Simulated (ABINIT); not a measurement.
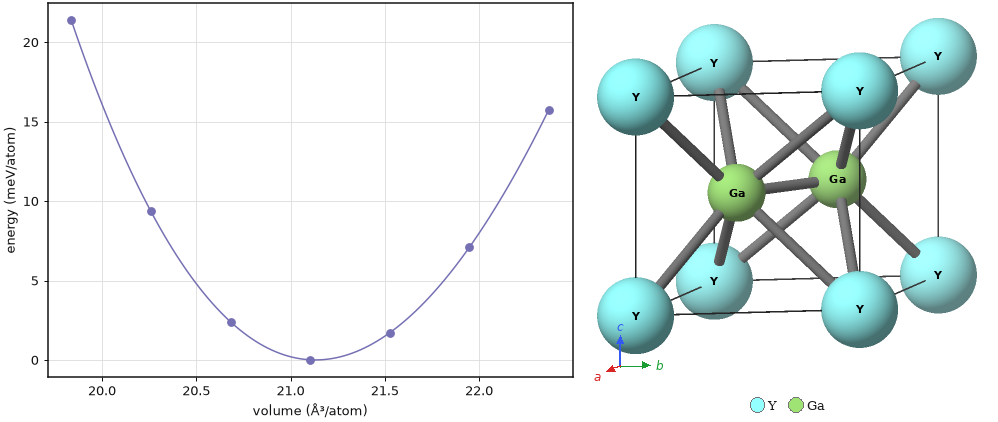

The picture above shows the energy against volume for YGa₂, space group P6/mmm (No. 191). The conventional cell is drawn beside the plot.

Structure:
```cif
data_structure
_symmetry_space_group_name_H-M 'P 1'
_symmetry_Int_Tables_number 1
_cell_length_a 4.2170
_cell_length_b 4.2170
_cell_length_c 4.1110
_cell_angle_alpha 90.000
_cell_angle_beta 90.000
_cell_angle_gamma 120.000
_cell_volume 63.31
loop_
_atom_site_label
_atom_site_type_symbol
_atom_site_fract_x
_atom_site_fract_y
_atom_site_fract_z
_atom_site_occupancy
Y1 Y 0.00000 0.00000 0.00000 1
Ga1 Ga 0.66667 0.33333 0.50000 1
Ga2 Ga 0.33333 0.66667 0.50000 1
```

Calculation (ABINIT 10.8.3): plane-wave DFT, no spin polarisation; energies at scaled volumes of the given cell, shape and fractions fixed, counted from the fit's minimum, third-order Birch-Murnaghan fit. Level: PBE.

- k mesh: 7×7×7
- occupations: Fermi–Dirac
- smearing width: 0.05 eV
- potentials: JTH PAW PBE v2.0
- wave cutoff: 462.6 eV
- program settings: ecut fine grid 925.187 eV

This calculation gives: equilibrium volume 21.13 Å³/atom and bulk modulus 77.1 GPa.

Now Ga is replaced by B on all its sites, which gives YB₂ in the same structure. The second calculation uses wave cutoff 435.3822 eV and k mesh 9×9×7. How do these quantities change?

The equilibrium volume falls from 21.13 to 12.10 Å³/atom (−43 %) and the bulk modulus rises from 77.1 to 165.1 GPa (+114 %).

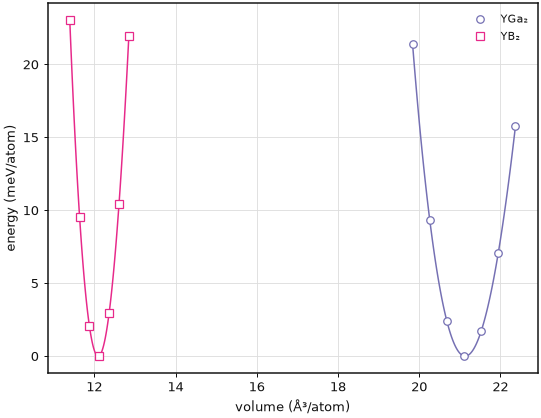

The two results together.

For both, limits of the calculation: pressures at fixed basis lie under the slope of the energies; shape and atomic fractions are frozen while scaling, which makes layered, chain and framework solids too stiff.

V0 and the bulk modulus come from third-order Birch–Murnaghan fits.

Timing: of two timed runs behind this (PBE equation of state; inputs of 3 atoms), the shorter took 72 s of wall time and the longer 5.7 min, on one thread of Arm Neoverse N1 or Arm Neoverse V2. Launch command: `abinit run.abi > log 2>&1`. The hosts were shared with other jobs, which can slow a run.
